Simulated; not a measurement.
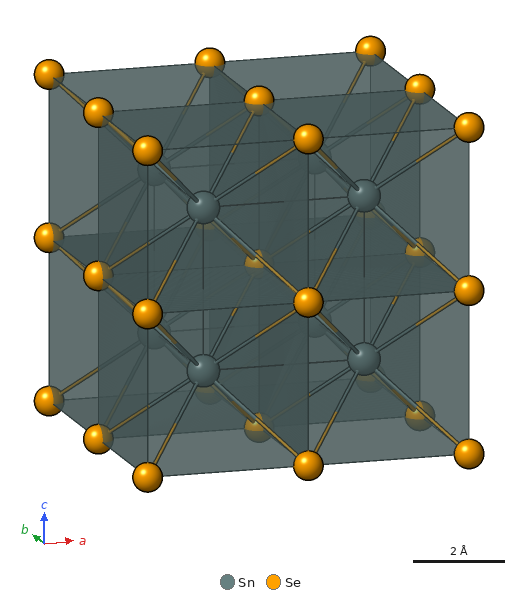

The starting point is a symmetric starting cell of SnSe (made from another compound by putting Sn in place of Pb). The picture is a polyhedral view of the cell of the calculation, seen slightly off an axis.

The calculation used DFT PBEsol, scalar-relativistic, plane waves, PAW. Settings: plane-wave cutoff 420 eV; k-point mesh 12 × 12 × 12; occupations gaussian; smearing width 0.1 eV; no spin polarisation.

The variant: All lengths are scaled by +1.6 % (volume +4.9 %), the atoms keeping their fractional coordinates. No relaxation follows. The starting cell wasn't computed here and needn't be at equilibrium, so pressure and forces aren't due to the change alone.

Input file:
```yaml
crystal:
  lattice:
    - [3.784050923, 0.0, 0.0]
    - [0.0, 3.784050923, 0.0]
    - [0.0, 0.0, 3.784050923]
  atoms:
    - { symbol: Sn, position: [0.0, 0.0, 0.0] }
    - { symbol: Se, position: [0.5, 0.5, 0.5] }
basis:
  ecutwfc: 420
kpoints:
  mp_grid: { grid: [12, 12, 12] }
hamiltonian:
  xc: pbesol
scf:
  occupations: { method: gaussian, width: 0.1 }
output:
  forces: true
  stress: true
  eigenvalues: true
```

Launched with:
```bash
dft run input.yaml --threads 1 --pin off --max-ram 1331MiB --backend cpu --events-out ev --progress --plain --runs-dir out
```

Q: What does the calculation give for the changed structure?

A: Near-neighbour distances before and after: Se–Sn 3.226 → 3.277 Å. The space group stays Pm-3m (No. 221). The pressure is −6.3 GPa (not all of it need come from the change, since the unchanged cell can be under pressure at this level too). All forces vanish by symmetry.

Drawn alike, the variant:

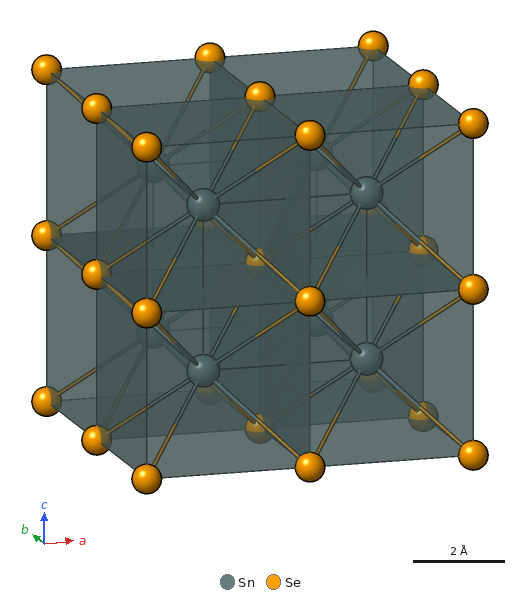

The PBEsol single point behind this (2 atoms in its input) needed 11 s of wall time on one thread (processor not recorded). The program was a development build.
